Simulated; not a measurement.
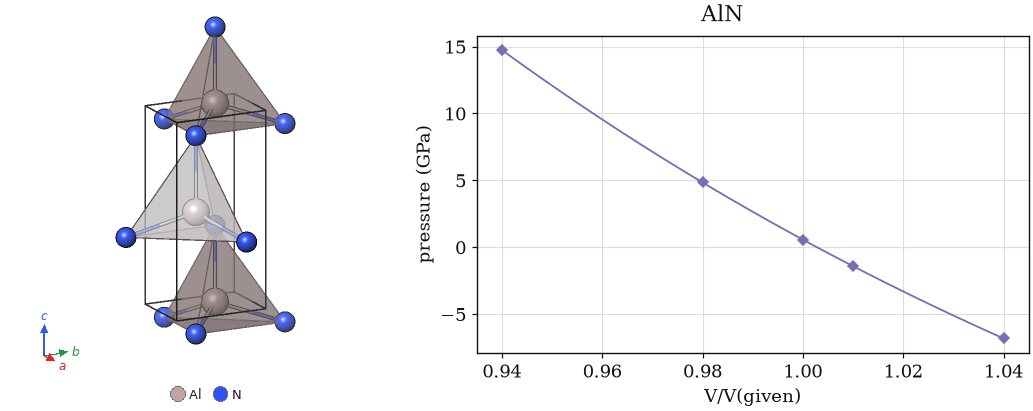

Calculation: periodic Kohn-Sham DFT of a crystal at fixed atoms, scaled to the stated factor times the given cell; pressure positive in compression. Level: PBEsol.

method frozen-core PAW; relativity scalar; k mesh 11×11×6; occupations Fermi–Dirac; smearing width 0.02 eV; wave cutoff 420 eV; PAW set soft_2.

The given structure:
```
CELL_PARAMETERS angstrom
3.11100 0.00000 0.00000
-1.55550 2.69421 0.00000
0.00000 0.00000 4.97800
ATOMIC_POSITIONS crystal
Al 0.33333 0.66667 0.00000
Al 0.66667 0.33333 0.50000
N 0.33333 0.66667 0.38500
N 0.66667 0.33333 0.88500
```

**Figure.** Pressure against V/V(given) for AlN, space group P6_3mc (No. 186). The conventional cell is drawn beside the plot.

V(given) is 10.43 Å³/atom.

The pressure falls from 14.7 GPa at V/V(given) 0.94 to −6.8 GPa at 1.04, and changes sign near 1.00. The volume at zero pressure from a fit of the pressures is 10.5 Å³/atom. The bulk modulus from that fit is 202 GPa.

Caveats: PAW files made with PBE; the atomic fractions, and in a volume scan the shape, are frozen while scaling, which makes layered, chain and framework solids too stiff.

Input of one of the runs behind the figure:
```
crystal:
  lattice:
    - [3.1110021516, 0.0, 0.0]
    - [-1.5555010758, 2.6942068945, 0.0]
    - [0.0, 0.0, 4.978]
  atoms:
    - { symbol: Al, position: [0.3333333333, 0.6666666667, 0.0] }
    - { symbol: Al, position: [0.6666666667, 0.3333333333, 0.5] }
    - { symbol: "N", position: [0.3333333333, 0.6666666667, 0.385] }
    - { symbol: "N", position: [0.6666666667, 0.3333333333, 0.885] }
kpoints:
  mp_grid: { grid: [11, 11, 6] }
  band_path:
    path:
      - [0.0, 0.0, 0.0]
      - [0.5, 0.0, 0.0]
      - [0.3333333333, 0.3333333333, 0.0]
      - [0.0, 0.0, 0.0]
      - [0.0, 0.0, 0.5]
      - [0.5, 0.0, 0.5]
      - [0.3333333333, 0.3333333333, 0.5]
      - [0.0, 0.0, 0.5]
      - [0.5, 0.0, 0.5]
    npoints: 14
scf:
  occupations: { method: fermi_dirac, width: 0.02 }
hamiltonian:
  xc: pbesol
  pseudopotentials: { kind: paw }
output:
  forces: true
  stress: true
  eigenvalues: true
  efg: { contact_densities: true }
  populations: true
  bader: true
  dos: { projected: true, de: 0.2, e_range: [-14, 8] }
  write_density: true
  write_potential: true
  elf: true
  volumetric_format: npy
```

Launched with:
```bash
dft run input.yaml --threads 1 --pin off --max-ram 6144MiB --backend cpu --events-out ev --progress --plain --runs-dir out
```

Run times: 5 timed runs behind this (inputs of 4 atoms) took 4.4 to 50 s of wall time each (median 5.5 s), on one thread of Arm Neoverse V1. The hosts were shared, and the program was a development build.
